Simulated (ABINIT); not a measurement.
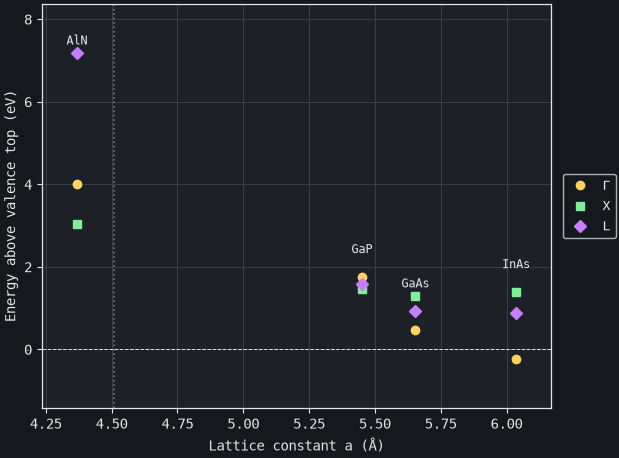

Lowest conduction level at each named k point, counted from the valence-band top at Γ, for five zincblende crystals against the lattice constant, each in its database cell. A negative value at Γ means that the s-like level, then filled, lies under the p-like triplet: the bands are inverted and there is no gap. All by ABINIT with SOGGA, without spin-orbit coupling, no moments; potentials: JTH PAW PBE v2.0 (AlN, GaN, GaAs and InAs); PseudoDojo NC SR PBEsol v0.4.1 standard (GaP).

```
compound  a (Å)    k mesh  Γ (eV)  X (eV)  L (eV)
     AlN  4.368  10×10×10    4.00    3.04    7.19
     GaP  5.451     8×8×8    1.76    1.46    1.58
    GaAs  5.654     8×8×8    0.48    1.30    0.93
    InAs  6.036     8×8×8   −0.24    1.40    0.89
```

GaN (a = 4.507 Å, dotted line) is left out. Estimate its value at Γ.

Answer. A straight line through the other values at Γ gives 3.73 eV. The run gives 1.62 eV at Γ, 3.13 eV at X and 4.52 eV at L, so the line misses by 2.11 eV: a straight line in the lattice constant doesn't capture this level.

With the valence top at Γ, which of these have their lowest conduction level there too?

Answer. GaN and GaAs (direct among these points); AlN has it at X and GaP has it at X. InAs is inverted, with no gap.

Spin-orbit coupling is left out, which matters for In and As. AlN, GaN, GaAs and InAs: the PAW data sets were made with another functional. LDA, GGA and most meta-GGA functionals understate gaps. The usual form of AlN is wurtzite. The usual form of GaN is wurtzite. GaP: the potentials were made for another functional. GaP: measured GaP has its conduction bottom near X; the order of its valleys hangs on the functional and the volume. Measured InAs has a positive gap at its own volume; this functional understates it. The cells aren't all at rest for this functional, so they lie at different pressures.

Cost: 5 timed runs behind this (SOGGA band structure; inputs of 2 atoms) took 35 s to 4.4 min of wall time each (median 1.9 min), on one thread of Arm Neoverse V1 or Intel Xeon Platinum 8259CL (Skylake/Cascade Lake). Launch command: `abinit run.abi > log 2>&1`. The hosts were shared, so the times are rough.
